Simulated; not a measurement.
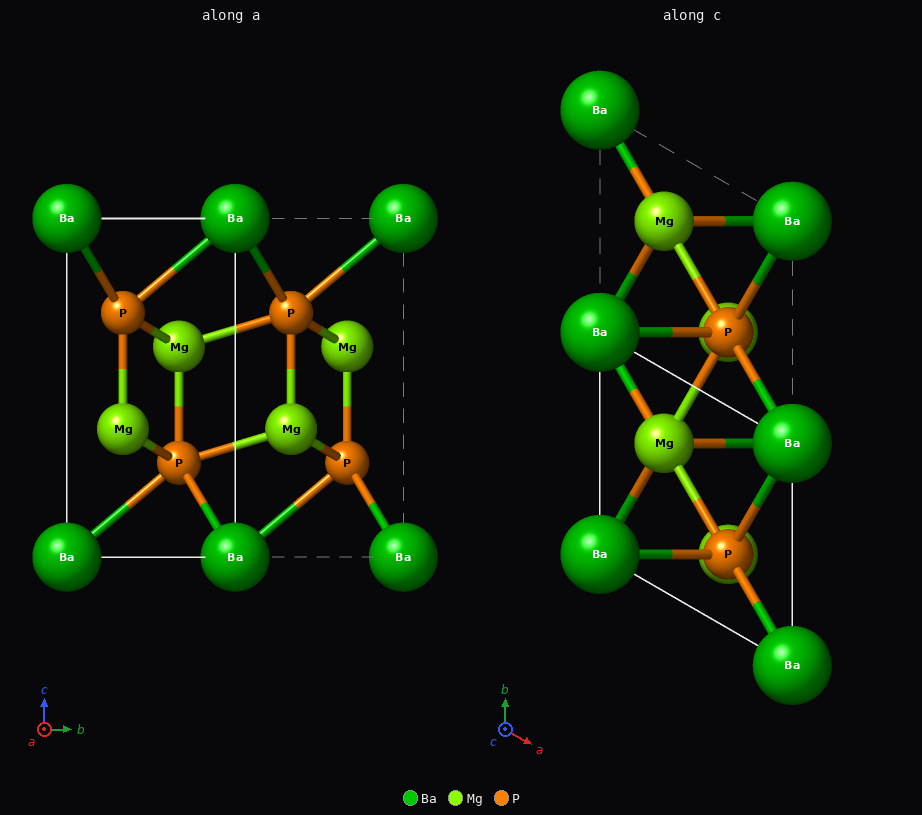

Drawn in the ball-and-stick manner and seen along the a axis and along the c axis. The solid frame is a single conventional unit cell within a 1×2×1 block.

BaMg₂P₂, space group P-3m1 (No. 164), a = 4.37 Å, b = 4.37 Å, c = 7.63 Å, α = 90.00°, β = 90.00°, γ = 120.00°.

The numbers come from an electronic-structure code, DFT PBE, scalar-relativistic, plane waves, PAW, using plane waves up to 420 eV, k-points on a 9×9×4 grid, Gaussian smearing of 0.05 eV, no spin polarisation.

Question: Is the electronic structure metallic or gapped?

Answer: A semiconductor at this level, with a gap of 1.20 eV on the k-mesh (the true edges may lie between mesh points, so the gap can be somewhat smaller).

Question: Under what pressure is the structure?

Answer: The computed pressure is 0.1 GPa, close to zero.

Origin of the cell: a structure listed in the Materials Project. Earlier steps of the study may have refined or changed the cell and positions. It went into a calculation with the program.

Run time: the PBE single point behind this (5 atoms in its input) took 3.7 s of wall time on one thread (processor not recorded). Launch command: `dft run input.yaml --threads 1 --pin off --max-ram 1228MiB --backend cpu --events-out ev --progress --plain --runs-dir out`. The program was a development build.
